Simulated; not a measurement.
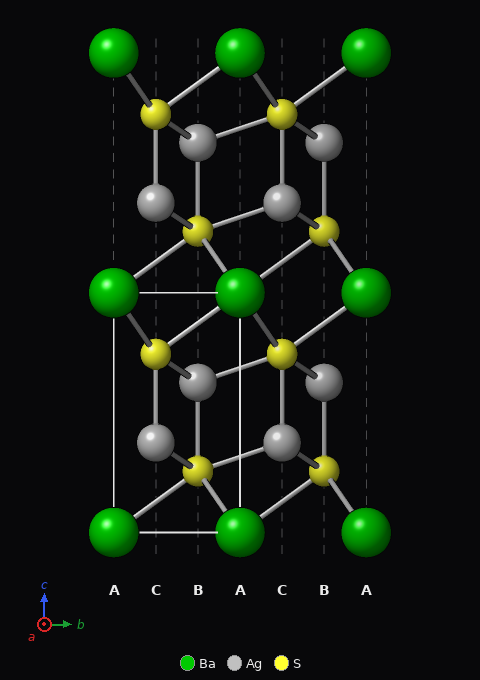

Projection along an edge of the hexagonal mesh, stacking direction c upwards. The dashed lines mark the three columns A (0, 0), B (1/3, 2/3) and C (2/3, 1/3). The sequence starts with the first layer at or above the cell's origin.

BaAg2S2. Coordinates: coordinates from a relaxation with the program, DFT PBE, scalar-relativistic, plane waves, PAW.

**Give the sequence of layers in one repeat, with element and column.**

Ba(A) – S(B) – Ag(C) – Ag(B) – S(C) (five layers in 7.25 Å).

**How are the S layers alone stacked?**

S layers alone: BC, the hexagonal close-packed type.

**Which positions between or in the S layers do the other atoms fill?**

Ag: two tetrahedral sites; Ba: one octahedral site in each hexagonal cell.

Heights of the layers:

| layer | atoms (column) | height (Å) | to next (Å) |
| --- | --- | --- | --- |
| 1 | Ba(A) | 0.00 | 1.85 |
| 2 | S(B) | 1.85 | 0.86 |
| 3 | Ag(C) | 2.71 | 1.82 |
| 4 | Ag(B) | 4.54 | 0.86 |
| 5 | S(C) | 5.40 | 1.85 |

Timing: the PBE cell relaxation behind this (5 atoms in its input) took 34 s of wall time on 2 threads (processor not recorded). Command: `dft run input.yaml --threads 2 --pin off --max-ram 6144MiB --backend cpu --events-out ev --progress --plain --runs-dir out`. The program was a development build.
